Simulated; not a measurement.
System: CsCl-type MgAu, space group Pm-3m (No. 221), 2 atoms in the cell. The cell is scaled at fixed shape and fractional positions; at the middle volume, cubic a = 3.259 Å. Method: r2SCAN, built-in PAW, no spin polarisation, no spin-orbit coupling, 8×8×8 k mesh, 500 eV cutoff, Fermi-Dirac smearing of 0.05 eV.

It is a metal. At 17.31 Å³/atom some levels near the Fermi level are R triple above at +2.20 eV, M single below at −0.46 eV and X single below at −2.54 eV (named by k point, degeneracy and side).

> How does each level move against the Fermi level from 16.27 Å³/atom to 18.35 Å³/atom?

R triple above goes from +2.11 to +2.27 eV, M single below goes from −0.37 to −0.55 eV and X single below goes from −2.58 to −2.52 eV.

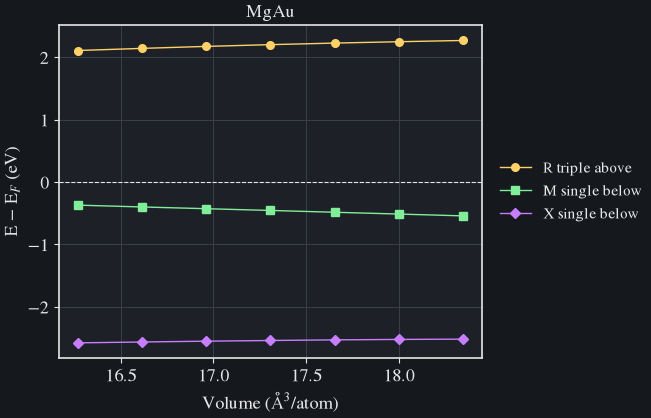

Levels at named k points against volume, from the Fermi level of each run. Each is named by its point, its degeneracy (spin aside) and its side of the Fermi level at the middle volume, where it is the nearest level on that side.

| volume | R triple above (eV) | M single below (eV) | X single below (eV) |
| --- | --- | --- | --- |
| 16.27 Å³/atom | 2.11 | −0.37 | −2.58 |
| 16.61 Å³/atom | 2.14 | −0.40 | −2.57 |
| 16.96 Å³/atom | 2.17 | −0.43 | −2.55 |
| 17.31 Å³/atom | 2.20 | −0.46 | −2.54 |
| 17.65 Å³/atom | 2.23 | −0.49 | −2.53 |
| 18.00 Å³/atom | 2.25 | −0.52 | −2.53 |
| 18.35 Å³/atom | 2.27 | −0.55 | −2.52 |

Spin-orbit coupling is left out, which matters for Au. The PAW data sets were made with another functional. The Fermi level is that of this mesh and smearing. The pressure runs from 8 to −4 GPa along the series.

Timing: 7 timed runs behind this (r2SCAN single point; inputs of 2 atoms) took 1.4 to 2.2 s of wall time each (median 1.4 s), on 2 threads of Arm Neoverse V2. Launch command: `dft run input.yaml --threads 2 --pin off --max-ram 5632MiB --backend cpu --events-out ev --progress --plain --runs-dir out`. The hosts were shared, and the program was a development build.
